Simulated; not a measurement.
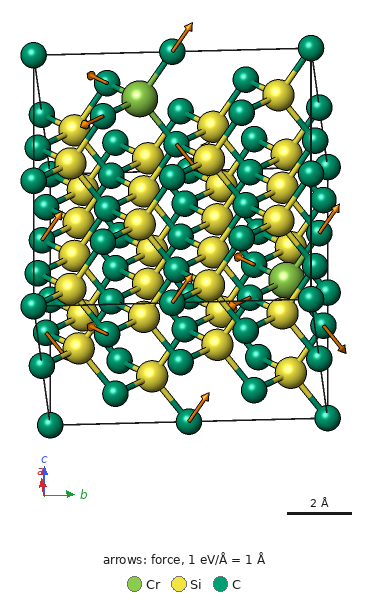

Starting geometry of a defect cell of composition CrSi15C16 with the computed forces as orange arrows. Style: ball-and-stick. Shown: the conventional cell (2 times the calculation's cell), from a free direction. Lengths and directions refer to the drawn axes.

Case: Cr on a Si site (d), charge +0, atoms relaxed at the host's cell.

All numbers below come from DFT PBE, scalar-relativistic, plane waves, PAW.

Input file:
```yaml
crystal:
  lattice:
    - [-4.3797259407, -4.3797259407, 4.3797259407]
    - [4.3797259407, -4.3797259407, -4.3797259407]
    - [4.3797259407, 4.3797259407, 4.3797259407]
  atoms:
    - { symbol: Cr, position: [0.25, 0.75, 0.25], spin: 3.0 }
    - { symbol: Si, position: [0.0, 0.75, 0.5] }
    - { symbol: Si, position: [0.5, 0.5, 0.25] }
    - { symbol: Si, position: [0.25, 0.5, 0.5] }
    - { symbol: Si, position: [0.0, 0.5, 0.75] }
    - { symbol: Si, position: [0.75, 0.75, 0.75] }
    - { symbol: Si, position: [0.5, 0.75, 0.0] }
    - { symbol: Si, position: [0.0, 0.0, 0.25] }
    - { symbol: Si, position: [0.75, 0.25, 0.25] }
    - { symbol: Si, position: [0.5, 0.25, 0.5] }
    - { symbol: Si, position: [0.25, 0.25, 0.75] }
    - { symbol: Si, position: [0.0, 0.25, 0.0] }
    - { symbol: Si, position: [0.75, 0.5, 0.0] }
    - { symbol: Si, position: [0.75, 0.0, 0.5] }
    - { symbol: Si, position: [0.5, 0.0, 0.75] }
    - { symbol: Si, position: [0.25, 0.0, 0.0] }
    - { symbol: C, position: [0.25, 0.5, 0.25] }
    - { symbol: C, position: [0.0, 0.5, 0.5] }
    - { symbol: C, position: [0.5, 0.25, 0.25] }
    - { symbol: C, position: [0.25, 0.25, 0.5] }
    - { symbol: C, position: [0.0, 0.25, 0.75] }
    - { symbol: C, position: [0.75, 0.5, 0.75] }
    - { symbol: C, position: [0.5, 0.5, 0.0] }
    - { symbol: C, position: [1.0, 0.75, 0.25] }
    - { symbol: C, position: [0.75, 0.0, 0.25] }
    - { symbol: C, position: [0.5, 0.0, 0.5] }
    - { symbol: C, position: [0.25, 0.0, 0.75] }
    - { symbol: C, position: [0.0, 0.0, 0.0] }
    - { symbol: C, position: [0.75, 0.25, 0.0] }
    - { symbol: C, position: [0.75, 0.75, 0.5] }
    - { symbol: C, position: [0.5, 0.75, 0.75] }
    - { symbol: C, position: [0.25, 0.75, 0.0] }
  host:
    lattice:
      - [0.0, 2.1898629703, 2.1898629703]
      - [2.1898629703, 0.0, 2.1898629703]
      - [2.1898629703, 2.1898629703, 0.0]
    atoms:
      - { symbol: Si, position: [0.25, 0.25, 0.25] }
      - { symbol: C, position: [0.0, 0.0, 0.0] }
basis:
  ecutwfc: 420
  xc_grid: 2
kpoints:
  mp_grid: { grid: [2, 2, 2], shift: [0.5, 0.5, 0.5] }
hamiltonian:
  xc: pbe
scf:
  occupations: { method: gaussian, width: 0.01 }
output:
  forces: true
  stress: false
  eigenvalues: true
  populations: true
  charged_corrections:
    defect_position: [0.25, 0.75, 0.25]
    epsilon: [[10.3878, 0.0, 0.0], [0.0, 10.3878, 0.0], [0.0, 0.0, 10.3878]]
  write_density: true
  write_potential: true
  elf: true
  volumetric_format: npy
magnetization:
  spin_polarized: true
relax:
  adjacent_minimum: "off"
  f_tol: 0.025
  max_steps: 45
```

Command:
```bash
dft run input.yaml --threads 4 --pin off --max-ram 6144MiB --backend cpu --events-out ev --progress --plain --runs-dir out
```

**Is this structure relaxed? If not, where do the atoms go?**

It isn't relaxed: the largest force vector, on C atoms, is 1.19 eV/Å. The atoms end up moving mostly along the starting forces (cosine between the two patterns 0.97). After 3 geometry steps the energy has fallen by 0.131 eV per cell of the calculation. The largest force component goes from 0.69 to 0.013 eV/Å. The largest moves, 0.053 Å, are those of C17, C24, C26 and C32. C17 goes along [−1 1 −1]. Largest moves by element: C 0.053 Å, Si 0.010 Å. Cr stays in place. The cell stays as it was. Some distances before and after: Cr1–C17 1.896 → 1.950 Å. The run took 58 s on 4 threads of Arm Neoverse N1, with other jobs on the host, peak memory 0.98 GiB.

Limits of the set-up: the periodic images lie only 7.6 Å apart, so the values are limited by the cell's size.
